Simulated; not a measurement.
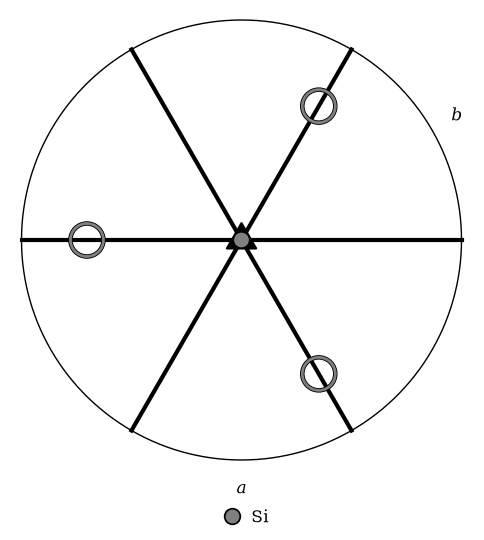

Crystal: SiGe, the input geometry of an electronic-structure calculation (not necessarily at equilibrium). Directions from one germanium atom at (2/3, 1/3, 0.500) to its bonded neighbours, in stereographic projection down c (filled: above the plane of the page or in it, open: below). The drawing is computed from the coordinates (standard cell, symmetry found to 0.002 Å).

Neighbours are counted up to 2.82 Å for Si. The symmetry elements of the site are drawn in: heavy lines are mirror planes (a heavy rim: a mirror in the plane of the page); lens, triangle, square and hexagon are 2-, 3-, 4- and 6-fold axes, a lens in an open square is −4, a triangle in an open hexagon −6; thin dashed diameters join the ends of axes that lie in the page; a small open circle marks inversion.

```
CELL_PARAMETERS angstrom
3.90542 0.00000 0.00000
-1.95271 3.38219 0.00000
0.00000 0.00000 6.45057
ATOMIC_POSITIONS crystal
Si 0.66667 0.33333 0.87452
Si 0.33333 0.66667 0.37452
Ge 0.66667 0.33333 0.50048
Ge 0.33333 0.66667 0.00048
```

How many neighbours are there, and at what angles?

4: 3 Si at 2.40 Å, 1 Si at 2.41 Å. Angles between bonds: 109° (3×), 110° (3×).

What is the site's symmetry in the crystal?

Point group 3m (C3v), order 6: one threefold axis, three mirror planes. In P6_3mc (No. 186) this is Wyckoff position 2b.

Time and hardware: the run behind this (4 atoms in its input) took 57 s (wall time) on 2 threads of Arm Neoverse V2, with a peak memory of 0.66 GiB. The command was `dft run input.yaml --threads 2 --pin off --max-ram 3686MiB --backend cpu --events-out ev --progress --plain --runs-dir out`. The host was shared, and the program was a development build.
